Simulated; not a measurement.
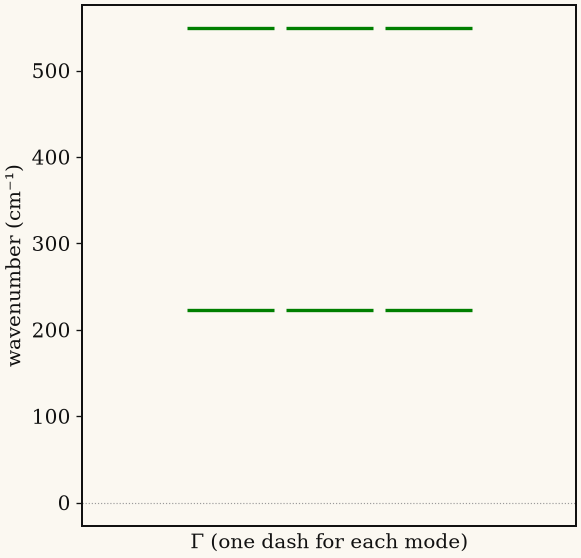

Plotted: zone-centre optical phonon frequencies (the three acoustic modes are left out) for ZrO₂, space group Fm-3m (No. 225).

Cell as given: a = 3.605 Å, b = 3.605 Å, c = 3.605 Å, α = 60.00°, β = 60.00°, γ = 60.00°; 3 atoms.

Computed with an electronic-structure code: harmonic phonon frequencies at the zone centre with atoms at rest in the given cell, without the long-range term of polar modes, the three translations left out, imaginary frequencies are negative; plane waves with PAW datasets, Γ-centred k mesh. Level: PBEsol, no spin polarisation.

- wave cutoff: 420 eV
- k mesh: 8×8×8
- occupations: fixed
- volume relative to the relaxed cell: 1.02
- phonon method: linear response

This calculation gives: highest mode 548.9 cm⁻¹ and lowest optical mode 223.4 cm⁻¹.

Now the cell is compressed by 2.0 % in volume, to 10.82 Å³/atom. How do these quantities change?

The highest mode rises from 548.9 to 565.7 cm⁻¹ (+3.1 %) and the lowest optical mode rises from 223.4 to 246.3 cm⁻¹ (+10 %). The shift of the highest mode amounts to a Grüneisen parameter of 1.52.

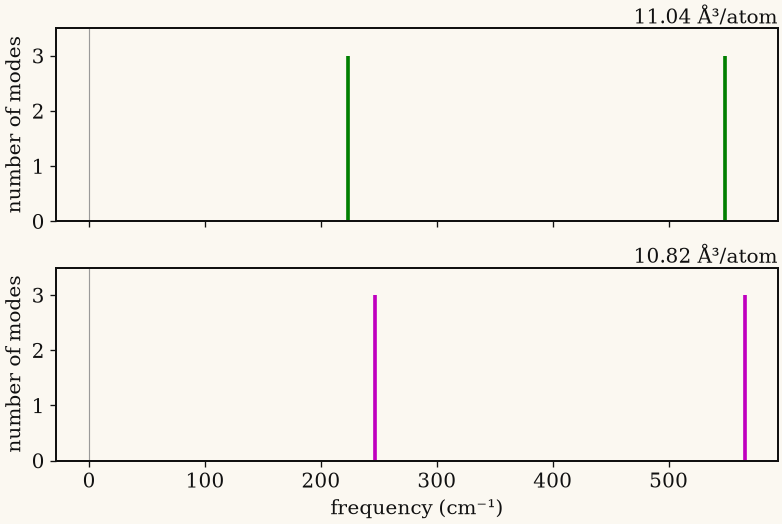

The two results together.

Cost: of two timed runs behind this (PBEsol phonon), the shorter needed 11 s of wall time and the longer 6.3 min, on one thread of AMD EPYC 9R45 (Zen 5) or Arm Neoverse V1. Launch command of the longer: `dft run input.yaml --threads 1 --pin off --max-ram 4096MiB --backend cpu --events-out ev --progress --plain --runs-dir out`. The hosts were shared, and the program was a development build.
